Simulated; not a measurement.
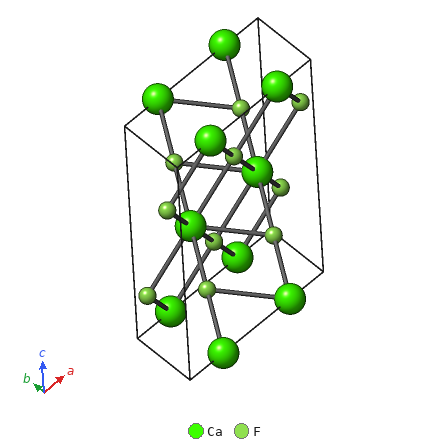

System: CaF₂, space group P4/mmm (No. 123). The picture shows the cell.

The given structure:
```
CELL_PARAMETERS angstrom
0.00000 0.00000 5.83980
-3.61978 -3.61978 2.91990
3.61978 -3.61978 2.91990
ATOMIC_POSITIONS crystal
Ca 0.25000 0.50000 0.50000
Ca 0.75000 0.50000 0.50000
Ca 0.25000 0.00000 0.00000
Ca 0.75000 0.00000 0.00000
F 0.25000 0.75000 0.75000
F 0.75000 0.75000 0.75000
F 0.25000 0.25000 0.25000
F 0.75000 0.25000 0.25000
F 0.50000 0.75000 0.25000
F 0.00000 0.75000 0.25000
F 0.50000 0.25000 0.75000
F 0.00000 0.25000 0.75000
```

Calculation: one atom of a crystal moved along a line, all else fixed, by plane-wave density functional theory with PAW datasets, free energies less that of the undisturbed cell; scalar-relativistic. Level: LDA, no spin polarisation.

wave cutoff 420 eV; k mesh 6×6×6; occupations Gaussian; smearing width 0.05 eV; k shift (0, 0, 0) (mesh steps); start relaxed; moved atom 5; direction (0, 0.7783, −0.6279) (Cartesian unit vector).

The points at displacement −0.0667, 0.0333 and 0.1 follow from computed ones by symmetry.

What does the calculation give for the energy change against displacement? The displacement takes the values −0.1000, −0.0667, −0.0333, 0.0000, 0.0333, 0.0500, 0.0667, 0.0833, 0.1000 Å.

The energy rises on both sides of the starting structure, which is therefore the lowest of these points. The energy change is 0.0315 eV/cell at displacement −0.1000 Å and 0.0315 eV/cell at 0.1000 Å; the lowest computed point is at displacement 0.0000 Å (0.0000 eV/cell). The harmonic force constant k (E = k x²/2 near the start) is 6.19 eV/Å².

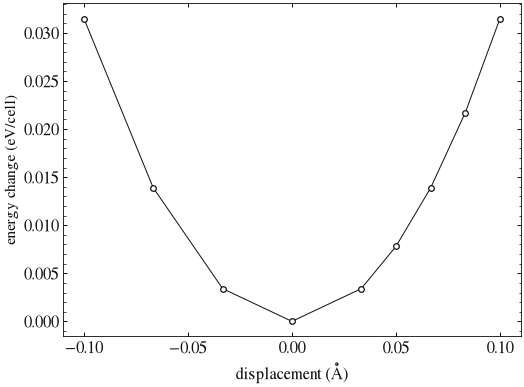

Time and hardware: 6 of the runs behind this (LDA single point; inputs of 12 atoms) took 34 s to 2.2 min of wall time each (median 93 s), on one thread of AMD EPYC (Zen 3). Launch command: `dft run input.yaml --threads 1 --pin off --max-ram 2560MiB --backend cpu --events-out ev --progress --plain --runs-dir out`. The hosts were shared with other jobs. The program was a development build.
